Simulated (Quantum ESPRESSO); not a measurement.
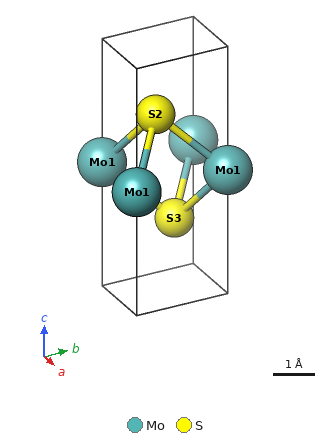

*The structure as given in the input (ball-and-stick view of the cell of the calculation, seen slightly off an axis; atoms are numbered from 1 in the order of the input).*

Near neighbours in the crystal (not all of them lie inside the picture): Mo has 6 S at 2.42 Å; S has 3 Mo at 2.42 Å.

**MoS₂: single-point calculation**

The run: single-point calculation of MoS₂ (P-3m1, 3 atoms in the cell). Method and program: Kohn-Sham DFT of a periodic cell, PBEsol, spin-orbit coupling, PseudoDojo 0.4 FR PBEsol stringent, no spin polarisation (Quantum ESPRESSO 7.5).

The structure derives from a Materials Project entry.

## The program's output
```
This program is part of the open-source Quantum ESPRESSO suite
     for quantum simulation of materials; please cite
         "P. Giannozzi et al., J. Phys.:Condens. Matter 21 395502 (2009);
         "P. Giannozzi et al., J. Phys.:Condens. Matter 29 465901 (2017);
         "P. Giannozzi et al., J. Chem. Phys. 152 154105 (2020);
          URL
     in publications or presentations arising from this work. More details at

     Message from routine setup:
     using ibrav=0 with symmetry is DISCOURAGED, use correct ibrav instead

     G-vector sticks info
     --------------------
     sticks:   dense  smooth     PW     G-vecs:    dense   smooth      PW
     Sum         925     925    265                44365    44365    6855

     Using Slab Decomposition

     bravais-lattice index     =            0
     lattice parameter (alat)  =       6.0990  a.u.
     unit-cell volume          =     384.2818 (a.u.)^3
     number of atoms/cell      =            3
     number of atomic types    =            2
     number of electrons       =        26.00
     number of Kohn-Sham states=           40
     kinetic-energy cutoff     =      90.0000  Ry
     charge density cutoff     =     360.0000  Ry
     scf convergence threshold =      6.0E-10
     mixing beta               =       0.5000
     number of iterations used =            8  plain     mixing
     Exchange-correlation= PBESOL
                           (   1   4  10   8   0   0   0)
     Non magnetic calculation with spin-orbit

     celldm(1)=   6.099024  celldm(2)=   0.000000  celldm(3)=   0.000000
     celldm(4)=   0.000000  celldm(5)=   0.000000  celldm(6)=   0.000000

     crystal axes: (cart. coord. in units of alat)
               a(1) = (   1.000000   0.000000   0.000000 )
               a(2) = (  -0.500000   0.866025   0.000000 )
               a(3) = (   0.000000   0.000000   1.955861 )

     reciprocal axes: (cart. coord. in units 2 pi/alat)
               b(1) = (  1.000000  0.577350 -0.000000 )
               b(2) = (  0.000000  1.154701  0.000000 )
               b(3) = (  0.000000 -0.000000  0.511284 )

     PseudoPot. # 1 for Mo read from file:
     Mo.upf
     Pseudo is Norm-conserving + core correction, Zval = 14.0
     Generated using ONCVPSP code by D. R. Hamann
     Using radial grid of 1640 points, 10 beta functions with:
                l(1) =   0
                l(2) =   0
                l(3) =   1
                l(4) =   1
                l(5) =   1
                l(6) =   1
                l(7) =   2
                l(8) =   2
                l(9) =   2
               l(10) =   2

     PseudoPot. # 2 for S  read from file:
     S.upf
     Pseudo is Norm-conserving + core correction, Zval =  6.0
     Generated using ONCVPSP code by D. R. Hamann
     Using radial grid of 1146 points, 10 beta functions with:
                l(1) =   0
                l(2) =   0
                l(3) =   1
                l(4) =   1
                l(5) =   1
                l(6) =   1
                l(7) =   2
                l(8) =   2
                l(9) =   2
               l(10) =   2

     atomic species   valence    mass     pseudopotential
     Mo               14.00    95.95000     Mo( 1.00)
     S                 6.00    32.06000     S ( 1.00)

     12 Sym. Ops., with inversion, found

   Cartesian axes

     site n.     atom                  positions (alat units)
         1        Mo     tau(   1) = (   0.0000000   0.0000000   0.9779307  )
         2        S      tau(   2) = (   0.5000000   0.2886751   1.4564922  )
         3        S      tau(   3) = (  -0.0000000   0.5773503   0.4993692  )

     number of k points=    17  Fermi-Dirac smearing, width (Ry)=  0.0073
                       cart. coord. in units 2pi/alat
        k(    1) = (   0.0000000   0.0000000   0.0000000), wk =   0.0092593
        k(    2) = (   0.0000000   0.0000000   0.1704279), wk =   0.0185185
        k(    3) = (   0.0000000   0.1924501   0.0000000), wk =   0.0555556
        k(    4) = (   0.0000000   0.1924501   0.1704279), wk =   0.0555556
        k(    5) = (   0.0000000   0.3849002   0.0000000), wk =   0.0555556
        k(    6) = (   0.0000000   0.3849002   0.1704279), wk =   0.0555556
        k(    7) = (   0.0000000  -0.5773503   0.0000000), wk =   0.0277778
        k(    8) = (   0.0000000  -0.5773503   0.1704279), wk =   0.0555556
        k(    9) = (   0.1666667   0.2886751   0.0000000), wk =   0.0555556
        k(   10) = (   0.1666667   0.2886751   0.1704279), wk =   0.1111111
        k(   11) = (   0.1666667   0.4811252   0.0000000), wk =   0.1111111
        k(   12) = (   0.1666667   0.4811252   0.1704279), wk =   0.1111111
        k(   13) = (   0.3333333   0.5773503   0.0000000), wk =   0.0185185
        k(   14) = (   0.3333333   0.5773503   0.1704279), wk =   0.0370370
        k(   15) = (   0.0000000   0.1924501  -0.1704279), wk =   0.0555556
        k(   16) = (   0.0000000   0.3849002  -0.1704279), wk =   0.0555556
        k(   17) = (  -0.1666667   0.4811252  -0.1704279), wk =   0.1111111

     Dense  grid:    44365 G-vectors     FFT dimensions: (  40,  40,  75)

     Initial potential from superposition of free atoms

     starting charge      25.9986, renormalised to      26.0000
     Starting wfcs are   36 randomized atomic wfcs +    4 random wfcs

     Self-consistent Calculation

     iteration #  1     ecut=    90.00 Ry     beta= 0.50
     Davidson diagonalization with overlap
     ethr =  1.00E-02,  avg # of iterations =  4.8

     total energy              =    -184.53104908 Ry
     estimated scf accuracy    <       0.51601360 Ry

     iteration #  2     ecut=    90.00 Ry     beta= 0.50
     Davidson diagonalization with overlap
     ethr =  1.98E-03,  avg # of iterations =  2.1

     total energy              =    -184.36918820 Ry
     estimated scf accuracy    <       2.80577631 Ry

     iteration #  3     ecut=    90.00 Ry     beta= 0.50
     Davidson diagonalization with overlap
     ethr =  1.98E-03,  avg # of iterations =  2.0

     total energy              =    -184.75594256 Ry
     estimated scf accuracy    <       0.05749788 Ry

     iteration #  4     ecut=    90.00 Ry     beta= 0.50
     Davidson diagonalization with overlap
     ethr =  2.21E-04,  avg # of iterations =  2.4

     total energy              =    -184.75961939 Ry
     estimated scf accuracy    <       0.00346699 Ry

     iteration #  5     ecut=    90.00 Ry     beta= 0.50
     Davidson diagonalization with overlap
     c_bands:  1 eigenvalues not converged
     ethr =  1.33E-05,  avg # of iterations =  6.5

     total energy              =    -184.76027179 Ry
     estimated scf accuracy    <       0.00091642 Ry

     iteration #  6     ecut=    90.00 Ry     beta= 0.50
     Davidson diagonalization with overlap
     ethr =  3.52E-06,  avg # of iterations =  2.7

     total energy              =    -184.76039627 Ry
     estimated scf accuracy    <       0.00000714 Ry

     iteration #  7     ecut=    90.00 Ry     beta= 0.50
     Davidson diagonalization with overlap
     ethr =  2.75E-08,  avg # of iterations =  4.1

     total energy              =    -184.76040037 Ry
     estimated scf accuracy    <       0.00000045 Ry

     iteration #  8     ecut=    90.00 Ry     beta= 0.50
     Davidson diagonalization with overlap
     ethr =  1.73E-09,  avg # of iterations =  3.0

     total energy              =    -184.76040044 Ry
     estimated scf accuracy    <       0.00000059 Ry

     iteration #  9     ecut=    90.00 Ry     beta= 0.50
     Davidson diagonalization with overlap
     ethr =  1.73E-09,  avg # of iterations =  1.9

     total energy              =    -184.76040054 Ry
     estimated scf accuracy    <       0.00000004 Ry

     iteration # 10     ecut=    90.00 Ry     beta= 0.50
     Davidson diagonalization with overlap
     ethr =  1.43E-10,  avg # of iterations =  1.3

     total energy              =    -184.76040054 Ry
     estimated scf accuracy    <          3.5E-09 Ry

     iteration # 11     ecut=    90.00 Ry     beta= 0.50
     Davidson diagonalization with overlap
     ethr =  1.35E-11,  avg # of iterations =  2.0

     End of self-consistent calculation

          k = 0.0000 0.0000 0.0000 (  5503 PWs)   bands (ev):

   -51.5653 -51.5653 -27.3344 -27.3344 -24.8393 -24.8393 -24.8059 -24.8059
    -4.6960  -4.6960  -3.2309  -3.2309   3.4209   3.4209   6.0603   6.0603
     6.0914   6.0914   8.3080   8.3080   8.9962   8.9962   9.1555   9.1555
     9.1852   9.1852   9.7956   9.7956   9.8852   9.8852  13.3176  13.3176
    13.3399  13.3399  16.0819  16.0819  16.1943  16.1943  20.2101  20.2103

          k = 0.0000 0.0000 0.1704 (  5538 PWs)   bands (ev):

   -51.5653 -51.5653 -27.3344 -27.3344 -24.8394 -24.8394 -24.8059 -24.8059
    -4.5662  -4.5662  -3.4471  -3.4471   3.9660   3.9660   6.0669   6.0669
     6.0983   6.0983   6.9151   6.9151   9.1361   9.1361   9.1507   9.1507
     9.7419   9.7419   9.8334   9.8334   9.9133   9.9133  13.4358  13.4358
    13.4600  13.4600  16.0030  16.0030  17.2342  17.2342  19.3237  19.3243

          k = 0.0000 0.1925 0.0000 (  5540 PWs)   bands (ev):

   -51.5573 -51.5573 -27.3592 -27.3592 -24.8751 -24.8751 -24.8319 -24.8319
    -4.2891  -4.2891  -3.1464  -3.1464   3.9361   3.9361   5.3513   5.3513
     6.2659   6.2659   7.2074   7.2074   8.2754   8.2754   8.6287   8.6287
     8.9479   8.9479  10.2600  10.2600  10.6430  10.6430  12.7773  12.7773
    13.2527  13.2527  17.2755  17.2755  17.5448  17.5448  18.9833  18.9833

          k = 0.0000 0.1925 0.1704 (  5532 PWs)   bands (ev):

   -51.5573 -51.5573 -27.3592 -27.3592 -24.8751 -24.8751 -24.8320 -24.8320
    -4.1585  -4.1585  -3.3369  -3.3369   4.4640   4.4640   5.0956   5.0956
     6.2763   6.2763   7.1802   7.1802   7.7494   7.7494   8.2476   8.2476
     9.2948   9.2948  10.6195  10.6195  10.7106  10.7106  12.5885  12.5885
    13.3607  13.3607  17.3689  17.3689  18.0370  18.0370  18.9697  18.9697

          k = 0.0000 0.3849 0.0000 (  5536 PWs)   bands (ev):

   -51.5414 -51.5414 -27.4115 -27.4115 -24.9928 -24.9928 -24.8312 -24.8312
    -3.3863  -3.3863  -2.8891  -2.8891   4.3538   4.3538   4.8353   4.8353
     5.4546   5.4546   6.2109   6.2109   7.4325   7.4325   8.1573   8.1573
     8.5559   8.5559  10.9035  10.9035  11.0838  11.0838  13.5624  13.5624
    13.7442  13.7442  16.6919  16.6919  17.0685  17.0685  17.8848  17.8848

          k = 0.0000 0.3849 0.1704 (  5548 PWs)   bands (ev):

   -51.5414 -51.5414 -27.4115 -27.4115 -24.9928 -24.9928 -24.8312 -24.8312
    -3.2802  -3.2802  -3.0104  -3.0104   4.2991   4.2991   4.9049   4.9049
     5.6479   5.6479   6.1922   6.1922   7.1463   7.1463   8.1881   8.1881
     8.6609   8.6609  10.9281  10.9281  11.0258  11.0258  13.4490  13.4490
    13.8194  13.8194  16.3262  16.3262  17.1812  17.1812  17.8453  17.8453

          k = 0.0000-0.5774 0.0000 (  5554 PWs)   bands (ev):

   -51.5335 -51.5335 -27.4391 -27.4391 -25.0500 -25.0500 -24.8294 -24.8294
    -3.0931  -3.0931  -2.4280  -2.4280   3.2695   3.2695   5.1968   5.1968
     5.3654   5.3654   6.0204   6.0204   6.9371   6.9371   8.3751   8.3751
     8.3905   8.3905  11.0385  11.0385  11.8218  11.8218  13.7607  13.7607
    13.8872  13.8872  15.6301  15.6301  16.9061  16.9061  18.3610  18.3611

          k = 0.0000-0.5774 0.1704 (  5554 PWs)   bands (ev):

   -51.5335 -51.5335 -27.4391 -27.4391 -25.0500 -25.0500 -24.8294 -24.8294
    -3.1393  -3.1393  -2.3622  -2.3622   3.2741   3.2741   4.8862   4.8862
     5.4165   5.4165   5.9817   5.9817   7.4411   7.4411   8.1906   8.1906
     8.4923   8.4923  11.0378  11.0378  11.8358  11.8358  13.5111  13.5111
    14.3215  14.3215  15.1311  15.1311  16.0941  16.0941  17.1162  17.1162

          k = 0.1667 0.2887 0.0000 (  5535 PWs)   bands (ev):

   -51.5454 -51.5454 -27.3976 -27.3976 -24.9577 -24.9577 -24.8388 -24.8388
    -3.5957  -3.5957  -3.0040  -3.0040   4.7884   4.7884   4.8787   4.8787
     5.4568   5.4568   6.6556   6.6556   6.7223   6.7223   8.2207   8.2207
     9.2537   9.2537  10.4899  10.4899  11.1352  11.1352  12.4941  12.4941
    13.9202  13.9202  17.8766  17.8766  18.1899  18.1899  19.0058  19.0067

          k = 0.1667 0.2887 0.1704 (  5523 PWs)   bands (ev):

   -51.5454 -51.5454 -27.3976 -27.3976 -24.9577 -24.9577 -24.8389 -24.8389
    -3.4903  -3.4903  -3.1264  -3.1264   4.5068   4.5068   5.3442   5.3442
     5.4131   5.4131   6.5970   6.5970   6.7812   6.7812   8.0091   8.0091
     9.5076   9.5076  10.2351  10.2351  11.4423  11.4423  12.4888  12.4888
    13.3608  13.3608  17.6399  17.6399  18.4553  18.4553  18.9434  18.9435

          k = 0.1667 0.4811 0.0000 (  5532 PWs)   bands (ev):

   -51.5335 -51.5335 -27.4371 -27.4371 -25.0376 -25.0376 -24.8453 -24.8453
    -2.9443  -2.9443  -2.6153  -2.6153   3.9064   3.9064   4.7630   4.7630
     5.7232   5.7232   6.0075   6.0075   6.4911   6.4911   7.1521   7.1521
     9.7345   9.7345  10.8159  10.8159  11.5940  11.5940  12.6175  12.6175
    14.0715  14.0715  16.6978  16.6978  17.3414  17.3414  18.4760  18.4761

          k = 0.1667 0.4811 0.1704 (  5547 PWs)   bands (ev):

   -51.5335 -51.5335 -27.4371 -27.4371 -25.0376 -25.0376 -24.8453 -24.8453
    -2.9558  -2.9558  -2.6023  -2.6023   3.9163   3.9163   4.7260   4.7260
     5.6843   5.6843   6.0219   6.0219   6.6157   6.6157   7.1673   7.1673
     9.6597   9.6597  10.5767  10.5767  11.5951  11.5951  12.7252  12.7252
    14.5377  14.5377  16.1220  16.1220  17.2868  17.2868  18.5549  18.5551

          k = 0.3333 0.5774 0.0000 (  5529 PWs)   bands (ev):

   -51.5295 -51.5295 -27.4488 -27.4488 -25.0534 -25.0534 -24.8607 -24.8607
    -2.6028  -2.6028  -2.5718  -2.5718   4.5159   4.5159   4.5396   4.5396
     4.7107   4.7107   6.2523   6.2523   6.2602   6.2602   6.6901   6.6901
    10.7147  10.7147  10.8911  10.8911  10.9934  10.9934  12.9598  12.9598
    12.9752  12.9752  15.8750  15.8750  19.1265  19.1265  19.2321  19.2321

          k = 0.3333 0.5774 0.1704 (  5532 PWs)   bands (ev):

   -51.5295 -51.5295 -27.4488 -27.4488 -25.0534 -25.0534 -24.8608 -24.8608
    -2.6053  -2.6053  -2.5748  -2.5748   4.5243   4.5243   4.5561   4.5561
     4.8548   4.8548   6.3013   6.3013   6.3040   6.3040   6.4352   6.4352
    10.5266  10.5266  10.5986  10.5986  10.7535  10.7535  13.5315  13.5315
    13.5439  13.5439  16.8737  16.8737  17.9981  17.9981  18.1091  18.1091

          k = 0.0000 0.1925-0.1704 (  5532 PWs)   bands (ev):

   -51.5573 -51.5573 -27.3592 -27.3592 -24.8751 -24.8751 -24.8320 -24.8320
    -4.1692  -4.1692  -3.3208  -3.3208   4.3315   4.3315   5.2410   5.2410
     6.2577   6.2577   7.0988   7.0988   7.7882   7.7882   8.2894   8.2894
     9.3125   9.3125  10.6757  10.6757  10.8357  10.8357  12.5371  12.5371
    13.1770  13.1770  17.3438  17.3438  17.8962  17.8962  18.4152  18.4152

          k = 0.0000 0.3849-0.1704 (  5548 PWs)   bands (ev):

   -51.5414 -51.5414 -27.4115 -27.4115 -24.9928 -24.9928 -24.8312 -24.8312
    -3.3946  -3.3946  -2.8699  -2.8699   4.1349   4.1349   4.6791   4.6791
     5.8210   5.8210   6.1727   6.1727   7.7561   7.7561   8.2353   8.2353
     8.3324   8.3324  10.9665  10.9665  11.4978  11.4978  12.9682  12.9682
    13.3235  13.3235  15.9736  15.9736  16.5289  16.5289  19.0187  19.0187

          k =-0.1667 0.4811-0.1704 (  5547 PWs)   bands (ev):

   -51.5335 -51.5335 -27.4371 -27.4371 -25.0376 -25.0376 -24.8453 -24.8453
    -3.0044  -3.0044  -2.5417  -2.5417   3.9011   3.9011   4.5522   4.5522
     5.7011   5.7011   6.1510   6.1510   6.5863   6.5863   7.3835   7.3835
     9.4134   9.4134  10.8503  10.8503  11.6078  11.6078  12.6361  12.6361
    14.0416  14.0416  16.4407  16.4407  17.3137  17.3137  18.3460  18.3462

     the Fermi energy is    10.0289 ev

!    total energy              =    -184.76040055 Ry
     estimated scf accuracy    <          6.8E-12 Ry
     smearing contrib. (-TS)   =      -0.00203459 Ry
     internal energy E=F+TS    =    -184.75836595 Ry

     The total energy is F=E-TS. E is the sum of the following terms:
     one-electron contribution =     -95.28831218 Ry
     hartree contribution      =      57.75882600 Ry
     xc contribution           =     -33.06480245 Ry
     ewald contribution        =    -114.16407733 Ry

     convergence has been achieved in  11 iterations

     Forces acting on atoms (cartesian axes, Ry/au):

     atom    1 type  1   force =     0.00000000   -0.00000000    0.00000000
     atom    2 type  2   force =    -0.00000000   -0.00000000    0.00061589
     atom    3 type  2   force =     0.00000000   -0.00000000   -0.00061589

     Total force =     0.000871     Total SCF correction =     0.000002

     Computing stress (Cartesian axis) and pressure

          total   stress  (Ry/bohr**3)                   (kbar)     P=      -31.86
  -0.00029975  -0.00000000   0.00000000          -44.09       -0.00        0.00
   0.00000000  -0.00029975   0.00000000            0.00      -44.09        0.00
   0.00000000   0.00000000  -0.00005017            0.00        0.00       -7.38

=------------------------------------------------------------------------------=
   JOB DONE.
=------------------------------------------------------------------------------=
```

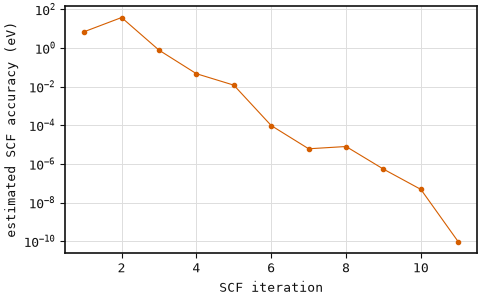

*Convergence of the self-consistent field: estimated SCF accuracy against the iteration.*

The field takes 11 iterations in all.

This output came from the following input.

## The input
```
&CONTROL
  calculation = 'scf'
  prefix = 'pwscf'
  outdir = './tmp'
  pseudo_dir = './pseudo'
  tprnfor = .true.
  tstress = .true.
  disk_io = 'nowf'
/
&SYSTEM
  ibrav = 0
  nat = 3
  ntyp = 2
  ecutwfc = 90
  nbnd = 40
  occupations = 'smearing'
  smearing = 'fd'
  degauss = 0.00734986
  noncolin = .true.
  lspinorb = .true.
/
&ELECTRONS
  conv_thr = 6d-10
  electron_maxstep = 120
  mixing_beta = 0.5
/
ATOMIC_SPECIES
Mo    95.9500 Mo.upf
S     32.0600 S.upf
CELL_PARAMETERS angstrom
   3.2274645616    0.0000000000    0.0000000000
  -1.6137322808    2.7950663001    0.0000000000
   0.0000000000    0.0000000000    6.3124734200
ATOMIC_POSITIONS crystal
Mo     0.0000000000    0.0000000000    0.5000000000
S      0.6666666667    0.3333333333    0.7446806800
S      0.3333333333    0.6666666667    0.2553193200
K_POINTS automatic
6 6 3 0 0 0
```

Launched with:
```bash
OMP_NUM_THREADS=1 pw.x -in pw.in > pw.out
```

## Key numbers

```json
{"quantity": "outcome", "value": "converged"}
{"quantity": "space group (tolerance 0.01 Å)", "value": "P-3m1 (164)"}
{"quantity": "electrons treated", "value": "26"}
{"quantity": "free energy", "value": "−2513.7933 eV"}
{"quantity": "Fermi energy", "value": "10.029 eV"}
{"quantity": "gap on the k-point mesh", "value": "none (metallic)"}
{"quantity": "pressure", "value": "−3.19 GPa"}
{"quantity": "largest force (length of the vector)", "value": "0.016 eV/Å"}
{"quantity": "hardware", "value": "1 thread of Arm Neoverse V1, 24 GiB of memory available, shared host"}
{"quantity": "wall time", "value": "2.5 min"}
{"quantity": "peak memory", "value": "0.28 GiB"}
```

## Notes

Points of doubt noted for this run: coarse mesh.
